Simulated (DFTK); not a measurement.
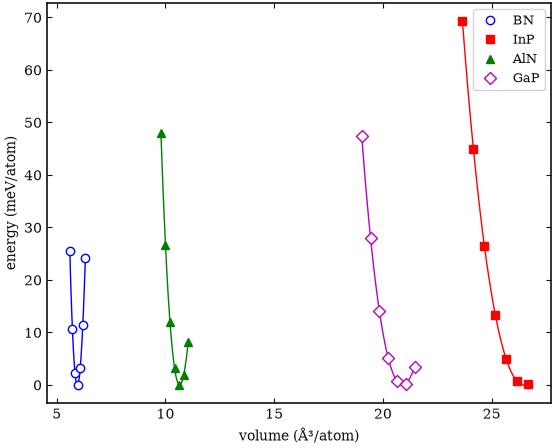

The figure shows the energy against volume, with one curve for each compound, for AlN, BN, GaP and InP (all in space group F-43m (No. 216)).

Calculation (DFTK 0.8.2): plane-wave DFT, no spin polarisation; energies at scaled volumes of the given cell, shape and fractions fixed, counted from the fit's minimum, third-order Birch-Murnaghan fit. Level: PBE.

```csv
setting,value
occupations,Fermi–Dirac
smearing width,0.05 eV
potentials,dojo.nc.sr.pbe.v0_4_1.standard
```

Settings that differ: BN: wave cutoff 1140 eV, k mesh 13×13×13; InP: wave cutoff 952 eV, k mesh 8×8×8; AlN: wave cutoff 1140 eV, k mesh 10×10×10; GaP: wave cutoff 1090 eV, k mesh 8×8×8.

Order the curves by fitted equilibrium volume, smallest first.

Answer. BN 5.947, AlN 10.652, GaP 20.894, InP 26.483 Å³/atom.

Order the curves by fitted bulk modulus, smallest first.

Answer. InP 59.6, GaP 76.7, AlN 192.9, BN 371.2 GPa.

The computed values:

BN:
| volume (Å³/atom) | energy (meV/atom) |
| --- | --- |
| 5.6017 | 25.55 |
| 5.7209 | 10.61 |
| 5.8401 | 2.31 |
| 5.9593 | 0.03 |
| 6.0785 | 3.23 |
| 6.1977 | 11.44 |
| 6.3168 | 24.19 |

InP:
| volume (Å³/atom) | energy (meV/atom) |
| --- | --- |
| 23.66 | 69.25 |
| 24.16 | 44.98 |
| 24.66 | 26.55 |
| 25.17 | 13.38 |
| 25.67 | 4.92 |
| 26.17 | 0.69 |
| 26.68 | 0.26 |

AlN:
| volume (Å³/atom) | energy (meV/atom) |
| --- | --- |
| 9.79 | 48.00 |
| 10.00 | 26.64 |
| 10.21 | 11.92 |
| 10.42 | 3.24 |
| 10.63 | 0.04 |
| 10.83 | 1.81 |
| 11.04 | 8.10 |

GaP:
| volume (Å³/atom) | energy (meV/atom) |
| --- | --- |
| 19.03 | 47.45 |
| 19.43 | 28.02 |
| 19.84 | 14.12 |
| 20.24 | 5.19 |
| 20.65 | 0.72 |
| 21.05 | 0.28 |
| 21.45 | 3.43 |

Cost: 4 timed runs behind this (PBE equation of state; inputs of 2 atoms) took 12 to 24 min of wall time each, on one thread of various AMD EPYC and Intel Xeon processors. Launch command: `julia --threads=1 run.jl`. The hosts were shared with other jobs, which can slow a run.
